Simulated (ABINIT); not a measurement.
## Run report: BAs, geometry relaxation

- system: BAs (2 atoms in the cell)
- method: Kohn-Sham DFT of a periodic cell, PBE, JTH PAW PBE v2.0, no spin polarisation (ABINIT 10.8.3)

The structure derives from an entry of the Crystallography Open Database. The geometry was changed: biaxial strain of -1 %.

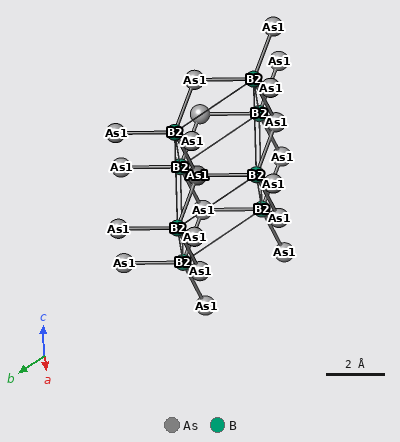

Figure 1. The starting structure (ball-and-stick view of the reduced cell, seen at an oblique angle; neighbours outside the cell are drawn fainter; atoms are numbered from 1 in the order of the input). An atom can appear more than once, as a periodic image. Near neighbours in the periodic cell (some may lie outside the picture): As has 4 B at 2.05 Å; B has 4 As at 2.05 Å.

### The input
```
# Pseudopotentials
pp_dirpath "./"
pseudos "As.GGA_PBE-JTH.xml, B.GGA_PBE-JTH.xml"

# Structure
acell 3.3610022833 3.3610022833 3.3440706028 Angstrom
rprim
     0.0000000000     0.7035445979     0.7106511090
     0.7035445979     0.0000000000     0.7106511090
     0.7071067812     0.7071067812     0.0000000000
ntypat 2
znucl 33 5
natom 2
typat 1 2
xred
     0.7500000000     0.7500000000     0.7500000000
     0.0000000000     0.0000000000     0.0000000000
chkprim 0
chksymtnons 0
tolsym 1.0e-6

# Plane-wave basis
ecut 408.170794 eV
pawecutdg 30.0
pawxcdev 0
pawovlp -1

# k points
kptopt 1
ngkpt 8 8 8
nshiftk 1
shiftk 0.0 0.0 0.0

# Exchange and correlation
ixc 11

# Bands and occupations
nband 13
occopt 3
tsmear 0.00183747

# SCF cycle
nstep 100
tolvrs 1.0e-9

# Output
iomode 3
prtwf 0
prtden 0
prteig 0
prtebands 0

# Relaxation
ionmov 15
ntime 60
tolmxf 0.0001
```

Machine: 1 thread of Arm Neoverse V1, 24 GiB of memory available, shared host.

Command:
```bash
abinit run.abi > log 2>&1
```

### Output
```
.Version 10.8.3 of ABINIT
 Symmetries : space group I-4 m 2 (#119); Bravais tI (body-center tetrag.)
================================================================================
 Values of the parameters that define the memory need of the present run
     intxc =       0    ionmov =      15      iscf =      17    lmnmax =      18
     lnmax =       6     mgfft =      24  mpssoang =       3    mqgrid =    3001
     natom =       2  nloc_mem =       2    nspden =       1   nspinor =       1
    nsppol =       1      nsym =       8    n1xccc =       1    ntypat =       2
    occopt =       3   xclevel =       2
       mpw =         518          nfft =       13824          nkpt =          59
 PAW method is used; the additional fine FFT grid is defined by:
   mgfftf=        32    nfftf =     32768
================================================================================
================================================================================

--------------------------------------------------------------------------------
------------- Echo of variables that govern the present computation ------------
--------------------------------------------------------------------------------
 -outvars: echo values of preprocessed input variables --------
            acell      6.3513738240E+00  6.3513738240E+00  6.3193775850E+00 Bohr
              amu      7.49215900E+01  1.08110000E+01
          chkprim           0
      chksymtnons           0
             ecut      1.50000000E+01 Hartree
           ionmov          15
                       outvar_i_n : Printing only first  50 k-points.
              ixc          11
                       outvar_i_n : Printing only first  50 k-points.
         kptrlatt        8    0    0      0    8    0      0    0    8
          kptrlen      5.05550207E+01
            natom           2
            nband          13
            ngfft          24      24      24
          ngfftdg          32      32      32
             nkpt          59
            nstep         100
             nsym           8
            ntime          60
           ntypat           2
                       prtocc : prtvol=0, do not print more k-points.
           occopt           3
        pawecutdg      3.00000000E+01 Hartree
          pawovlp     -1.0000000000E+00
         pawxcdev           0
           prtden           0
        prtebands           0
           prteig           0
            prtwf           0
            rprim      0.0000000000E+00  7.0354459790E-01  7.1065110900E-01
                       7.0354459790E-01  0.0000000000E+00  7.1065110900E-01
                       7.0710678120E-01  7.0710678120E-01  0.0000000000E+00
          spgroup         119
           tolmxf      1.00000000E-04
           tolsym      1.00000000E-06
           tolvrs      1.00000000E-09
           tsmear      1.83747000E-03 Hartree
            typat      1  2
           useylm           1
                       outvars : Printing only first  50 k-points.
           xangst      3.5469225000E+00  3.5469225000E+00  3.5827500000E+00
                       0.0000000000E+00  0.0000000000E+00  0.0000000000E+00
            xcart      6.7027121148E+00  6.7027121148E+00  6.7704162775E+00
                       0.0000000000E+00  0.0000000000E+00  0.0000000000E+00
             xred      7.5000000000E-01  7.5000000000E-01  7.5000000000E-01
                       0.0000000000E+00  0.0000000000E+00  0.0000000000E+00
            znucl       33.00000    5.00000

================================================================================

 chkinp: Checking input parameters for consistency.

================================================================================
== DATASET  1 ==================================================================

--- !DatasetInfo
iteration_state: {dtset: 1, }
dimensions: {natom: 2, nkpt: 59, mband: 13, nsppol: 1, nspinor: 1, nspden: 1, mpw: 518, }
cutoff_energies: {ecut:  15.0, pawecutdg:  30.0, }
electrons: {nelect:   1.80000000E+01, charge:   0.00000000E+00, occopt:   3.00000000E+00, tsmear:   1.83747000E-03, }
meta: {optdriver: 0, ionmov: 15, optcell: 0, iscf: 17, paral_kgb: 0, }
...

 Exchange-correlation functional for the present dataset will be:
  GGA: Perdew-Burke-Ernzerhof functional - ixc=11
  J.P.Perdew, K.Burke, M.Ernzerhof, PRL 77, 3865 (1996)

 Real(R)+Recip(G) space primitive vectors, cartesian coordinates (Bohr,Bohr^-1):
 R(1)=  0.0000000  4.4684747  4.5136109  G(1)= -0.1118950  0.1118950  0.1107761
 R(2)=  4.4684747  0.0000000  4.5136109  G(2)=  0.1118950 -0.1118950  0.1107761
 R(3)=  4.4684747  4.4684747  0.0000000  G(3)=  0.1118950  0.1118950 -0.1107761
 Unit cell volume ucvol=  1.8024894E+02 bohr^3
 Angles (23,13,12)=  6.01665059E+01  6.01665059E+01  5.96669882E+01 degrees

 Coarse grid specifications (used for wave-functions):

 getcut: wavevector=  0.0000  0.0000  0.0000  ngfft=  24  24  24
         ecut(hartree)=     15.000   => boxcut(ratio)=   2.16748

 Fine grid specifications (used for densities):

 getcut: wavevector=  0.0000  0.0000  0.0000  ngfft=  32  32  32
         ecut(hartree)=     30.000   => boxcut(ratio)=   2.04352

--- Pseudopotential description ------------------------------------------------
- pspini: atom type   1  psp file is ./As.GGA_PBE-JTH.xml
 Pseudopotential format is: paw10
 basis_size (lnmax)=  6 (lmn_size= 18), orbitals=   0   0   1   1   2   2
 Spheres core radius: rc_sph= 2.10391912
 Shapefunction is BESSEL type: shapef(r,l)=aa(1,l)*jl(q(1,l)*r)+aa(2,l)*jl(q(2,l)*r)
 Radius for shape functions =  1.70360438
 Compensation charge density is not taken into account in XC energy/potential

- pspini: atom type   2  psp file is ./B.GGA_PBE-JTH.xml
 Pseudopotential format is: paw10
 basis_size (lnmax)=  4 (lmn_size=  8), orbitals=   0   0   1   1
 Spheres core radius: rc_sph= 1.70616958
 Shapefunction is SIN type: shapef(r)=[sin(pi*r/rshp)/(pi*r/rshp)]**2
 Radius for shape functions =  1.40269776
 Compensation charge density is not taken into account in XC energy/potential

   4.97343271E+02                                ecore*ucvol(ha*bohr**3)
--------------------------------------------------------------------------------

================================================================================

=== [ionmov=15] Fast inertial relaxation engine
================================================================================

--- Iteration: ( 1/60) Internal Cycle: (1/1)
--------------------------------------------------------------------------------

---SELF-CONSISTENT-FIELD CONVERGENCE--------------------------------------------

--- !BeginCycle
iteration_state: {dtset: 1, itime: 1, icycle: 1, }
solver: {iscf: 17, nstep: 100, nline: 4, wfoptalg: 10, }
tolerances: {tolvrs: 1.00E-09, }
...

     iter   Etot(hartree)      deltaE(h)  residm     nres2
 ETOT  1  -116.17592881584    -1.162E+02 3.885E+01 3.782E+00
 ETOT  2  -116.73521779646    -5.593E-01 4.758E-02 7.832E-01
 ETOT  3  -116.73250522406     2.713E-03 1.722E-03 1.696E-01
 ETOT  4  -116.73206497173     4.403E-04 2.881E-04 5.140E-03
 ETOT  5  -116.73209331957    -2.835E-05 6.650E-04 1.108E-03
 ETOT  6  -116.73211166303    -1.834E-05 2.005E-05 2.029E-04
 ETOT  7  -116.73211085096     8.121E-07 3.862E-06 1.472E-05
 ETOT  8  -116.73211086580    -1.484E-08 1.492E-06 8.643E-07
 ETOT  9  -116.73211086644    -6.350E-10 3.335E-07 4.114E-07
 ETOT 10  -116.73211086516     1.275E-09 1.316E-07 5.520E-09
 ETOT 11  -116.73211086516    -4.192E-12 2.851E-08 1.127E-09
 ETOT 12  -116.73211086517    -5.258E-13 1.157E-08 4.651E-10

 At SCF step   12       nres2   =  4.65E-10 < tolvrs=  1.00E-09 =>converged.

 Cartesian components of stress tensor (hartree/bohr^3)
  sigma(1 1)= -2.21548981E-04  sigma(3 2)=  3.35298597E-13
  sigma(2 2)= -2.21548981E-04  sigma(3 1)=  3.35298614E-13
  sigma(3 3)= -1.48339761E-04  sigma(2 1)= -6.77368578E-13

--- !ResultsGS
iteration_state: {dtset: 1, itime: 1, icycle: 1, }
comment   : Summary of ground state results
lattice_vectors:
- [  0.0000000,   4.4684747,   4.5136109, ]
- [  4.4684747,   0.0000000,   4.5136109, ]
- [  4.4684747,   4.4684747,   0.0000000, ]
lattice_lengths: [   6.35137,    6.35137,    6.31938, ]
lattice_angles: [ 60.167,  60.167,  59.667, ] # degrees, (23, 13, 12)
lattice_volume:   1.8024894E+02
convergence: {deltae: -5.258E-13, res2:  4.651E-10, residm:  1.157E-08, diffor: null, }
etotal    :  -1.16732111E+02
entropy   :   0.00000000E+00
fermie    :   2.89402780E-01
cartesian_stress_tensor: # hartree/bohr^3
- [ -2.21548981E-04,  -6.77368578E-13,   3.35298614E-13, ]
- [ -6.77368578E-13,  -2.21548981E-04,   3.35298597E-13, ]
- [  3.35298614E-13,   3.35298597E-13,  -1.48339761E-04, ]
pressure_GPa:   5.8002E+00
xred      :
- [  7.5000E-01,   7.5000E-01,   7.5000E-01, As]
- [  0.0000E+00,   0.0000E+00,   0.0000E+00,  B]
cartesian_forces: # hartree/bohr
- [ -1.98853742E-27,   1.98853742E-27,  -5.36905103E-28, ]
- [  1.98853742E-27,  -1.98853742E-27,   5.36905103E-28, ]
force_length_stats: {min:   2.86301052E-27, max:   2.86301052E-27, mean:   2.86301052E-27, }
...

 Integrated electronic density in atomic spheres:
 ------------------------------------------------
 Atom  Sphere_radius  Integrated_density
    1        2.10392         12.80318121
    2        1.70617          1.78447360

---OUTPUT-----------------------------------------------------------------------

 Cartesian coordinates (xcart) [bohr]
  6.70271211481551E+00  6.70271211481551E+00  6.77041627753566E+00
  0.00000000000000E+00  0.00000000000000E+00  0.00000000000000E+00
 Reduced coordinates (xred)
  7.50000000000000E-01  7.50000000000000E-01  7.50000000000000E-01
  0.00000000000000E+00  0.00000000000000E+00  0.00000000000000E+00
 Cartesian forces (fcart) [Ha/bohr]; max,rms= 1.98854E-27 1.65296E-27 (free atoms)
 -1.98853741986803E-27  1.98853741986803E-27 -5.36905103356737E-28
  1.98853741986803E-27 -1.98853741986803E-27  5.36905103356737E-28
 Gradient of E wrt nuclear positions in reduced coordinates (gred)
 -6.46234853557053E-27  1.13091099372484E-26 -2.42986624932141E-43
  6.46234853557053E-27 -1.13091099372484E-26  2.42986624932141E-43
 Cartesian velocities (vel) [bohr*Ha/hbar]; max,rms= 0.00000E+00 0.00000E+00 (free atoms)
  0.00000000000000E+00  0.00000000000000E+00  0.00000000000000E+00
  0.00000000000000E+00  0.00000000000000E+00  0.00000000000000E+00
 Kinetic energy of ions (ekin) [Ha]=  0.00000000000000E+00
 Scale of Primitive Cell (acell) [bohr]
  6.35137382398772E+00  6.35137382398772E+00  6.31937758499135E+00
 Real space primitive translations (rprimd) [bohr]
  0.00000000000000E+00  4.46847474311003E+00  4.51361085169044E+00
  4.46847474311003E+00  0.00000000000000E+00  4.51361085169044E+00
  4.46847474331066E+00  4.46847474331066E+00  0.00000000000000E+00
 Total energy (etotal) [Ha]= -1.16732110865165E+02

 At Broyd/MD step   1, gradients are converged :
  max grad (force/stress) = 1.9885E-27 < tolmxf= 1.0000E-04 ha/bohr (free atoms)

================================================================================

 ----iterations are completed or convergence reached----

 Mean square residual over all n,k,spin=   23.040E-12; max=  11.566E-09
 reduced coordinates (array xred) for    2 atoms
       0.750000000000      0.750000000000      0.750000000000
       0.000000000000      0.000000000000      0.000000000000
 rms dE/dt=  1.0635E-26; max dE/dt=  2.2618E-26; dE/dt below (all hartree)
    1      -0.000000000000      0.000000000000      0.000000000000
    2       0.000000000000      0.000000000000      0.000000000000

 cartesian coordinates (angstrom) at end:
    1      3.54692249999755     3.54692249999755     3.58274999996802
    2      0.00000000000000     0.00000000000000     0.00000000000000

 cartesian forces (hartree/bohr) at end:
    1     -0.00000000000000     0.00000000000000    -0.00000000000000
    2      0.00000000000000    -0.00000000000000     0.00000000000000
 frms,max,avg= 1.6529599E-27 1.9885374E-27   0.000E+00  0.000E+00  0.000E+00 h/b

 cartesian forces (eV/Angstrom) at end:
    1     -0.00000000000000     0.00000000000000    -0.00000000000000
    2      0.00000000000000    -0.00000000000000     0.00000000000000
 frms,max,avg= 8.4998615E-26 1.0225471E-25   0.000E+00  0.000E+00  0.000E+00 e/A
 length scales=  6.351373823988  6.351373823988  6.319377584991 bohr
              =  3.361002283300  3.361002283300  3.344070602800 angstroms
 Fermi (or HOMO) energy (hartree) =   0.28940   Average Vxc (hartree)=  -0.38662
 Eigenvalues (hartree) for nkpt=  59  k points:
 kpt#   1, nband= 13, wtk=  0.00195, kpt=  0.0000  0.0000  0.0000 (reduced coord)
  -1.04788   -1.04781   -1.04781   -1.04712   -1.04707   -0.30429    0.26619    0.26986
   0.26986    0.38909    0.38909    0.39148    0.44912
      occupation numbers for kpt#   1
   2.00000    2.00000    2.00000    2.00000    2.00000    2.00000    1.99999    1.99995
   1.99995    0.00000    0.00000    0.00000    0.00000
 prteigrs : prtvol=0 or 1, do not print more k-points.

--- !EnergyTerms
iteration_state     : {dtset: 1, itime: 1, icycle: 1, }
comment             : Components of total free energy in Hartree
kinetic             :  5.72433054149364E+00
hartree             :  3.30423095218054E+01
xc                  : -3.29951918852198E+00
Ewald energy        : -6.38477799309113E+01
psp_core            :  2.75920216680012E+00
local_psp           : -8.95620610599471E+01
PAW spherical_terms : -1.54859185604479E+00
internal            : -1.16732109805326E+02
'-kT*entropy'       : -8.92575917287438E-09
total_energy        : -1.16732109814252E+02
total_energy_eV     : -3.17644252746387E+03
...

--- !EnergyTermsDC
iteration_state     : {dtset: 1, itime: 1, icycle: 1, }
comment             : '"Double-counting" decomposition of free energy'
band_energy         : -1.02823129355985E+01
Ewald energy        : -6.38477799309113E+01
psp_core            :  2.75920216680012E+00
xc_dc               : -3.21246610301436E+01
PAW spherical_terms : -1.32365591263865E+01
internal            : -1.16732110856240E+02
'-kT*entropy'       : -8.92575917287438E-09
total_energy_dc     : -1.16732110865165E+02
total_energy_dc_eV  : -3.17644255606069E+03
...

--- !EnergyTermsWithPAWCore
iteration_state     : {dtset: 1, itime: 1, icycle: 1, }
comment             : 'Components of total free energy, including PAW core contributions'
Total energy        : -2.28582797906114E+03
Total energy DC     : -2.28582798011206E+03
Total energy (eV)   : -6.22005480301030E+04
Total energy DC (eV): -6.22005480586998E+04
...

 Cartesian components of stress tensor (hartree/bohr^3)
  sigma(1 1)= -2.21548981E-04  sigma(3 2)=  3.35298597E-13
  sigma(2 2)= -2.21548981E-04  sigma(3 1)=  3.35298614E-13
  sigma(3 3)= -1.48339761E-04  sigma(2 1)= -6.77368578E-13

-Cartesian components of stress tensor (GPa)         [Pressure=  5.8002E+00 GPa]
- sigma(1 1)= -6.51819608E+00  sigma(3 2)=  9.86482530E-09
- sigma(2 2)= -6.51819608E+00  sigma(3 1)=  9.86482581E-09
- sigma(3 3)= -4.36430645E+00  sigma(2 1)= -1.99288716E-08

== END DATASET(S) ==============================================================
================================================================================

 -outvars: echo values of variables after computation  --------
            acell      6.3513738240E+00  6.3513738240E+00  6.3193775850E+00 Bohr
           etotal     -1.1673211087E+02
            fcart     -1.9885374199E-27  1.9885374199E-27 -5.3690510336E-28
                       1.9885374199E-27 -1.9885374199E-27  5.3690510336E-28
            rprim      0.0000000000E+00  7.0354459790E-01  7.1065110900E-01
                       7.0354459790E-01  0.0000000000E+00  7.1065110900E-01
                       7.0710678120E-01  7.0710678120E-01  0.0000000000E+00
           strten     -2.2154898150E-04 -2.2154898150E-04 -1.4833976119E-04
                       3.3529859684E-13  3.3529861408E-13 -6.7736857786E-13
           xangst      3.5469225000E+00  3.5469225000E+00  3.5827500000E+00
                       0.0000000000E+00  0.0000000000E+00  0.0000000000E+00
             xred      7.5000000000E-01  7.5000000000E-01  7.5000000000E-01
                       0.0000000000E+00  0.0000000000E+00  0.0000000000E+00
 Calculation completed.
```

### Key numbers

```json
{"quantity": "outcome", "value": "converged"}
{"quantity": "space group (tolerance 0.01 Å)", "value": "I-4m2 (119)"}
{"quantity": "electrons treated", "value": "18"}
{"quantity": "free energy", "value": "−3176.4426 eV"}
{"quantity": "Fermi energy", "value": "7.875 eV"}
{"quantity": "gap on the k-point mesh", "value": "1.10 eV"}
{"quantity": "pressure", "value": "5.80 GPa"}
{"quantity": "final volume", "value": "26.71 Å³"}
{"quantity": "largest force (length of the vector)", "value": "under 0.001 eV/Å"}
{"quantity": "wall time", "value": "15 s"}
{"quantity": "peak memory", "value": "0.09 GiB"}
```

### Remarks

The cell is under a pressure of 5.8 GPa at this level, so it is not at its equilibrium volume.
